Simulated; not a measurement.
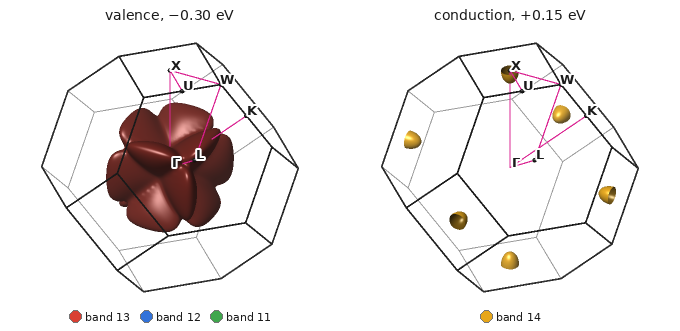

MgTe in space group Fm-3m: constant-energy surfaces at both band edges (energies from each edge).

Method: DFT PBE, scalar-relativistic, plane waves, PAW; levels and slopes on a dense k mesh at the converged density. No spin polarisation. k mesh for the levels: 34×34×34. Cell and positions as given, without relaxation. The cell comes from a database of computed structures, not from a measurement.

Masses come from a second pass at points close to the extrema; at the energies drawn a band may no longer be parabolic.

> Is the gap direct or indirect, and how large does the calculation make it?

The gap is indirect, 0.45 eV at this level of theory, which underestimates gaps and can reorder valleys that lie close.

> Give the valleys and their effective masses.

Valence band (extrema up to 0.30 eV from the edge): twelve equivalent maxima on the K–Γ line, principal masses 0.19, 0.68 and 7.24 mₑ. Band 13 forms the valence edge; band 12 begins 0.01 eV lower (at Γ) and band 11 begins 0.01 eV lower (at Γ). The surfaces also take in Γ, where this band lies 0.01 eV below its edge, so they needn't be separate pockets.
Conduction band (extrema up to 0.15 eV from the edge): three equivalent minima at X, principal masses 0.17, 0.17 and 0.45 mₑ. Band 14 forms the conduction edge.

Where one band's surface lies inside another's, the outer one hides all or part of it.

Spin-orbit coupling, left out here, can change the gap, its kind, the place of the band edges and the masses, since the compound holds Te.

The run (self-consistency and the dense mesh) took 45 s on 1 thread of Arm Neoverse V1, with other jobs on the host, peak memory 0.71 GiB.
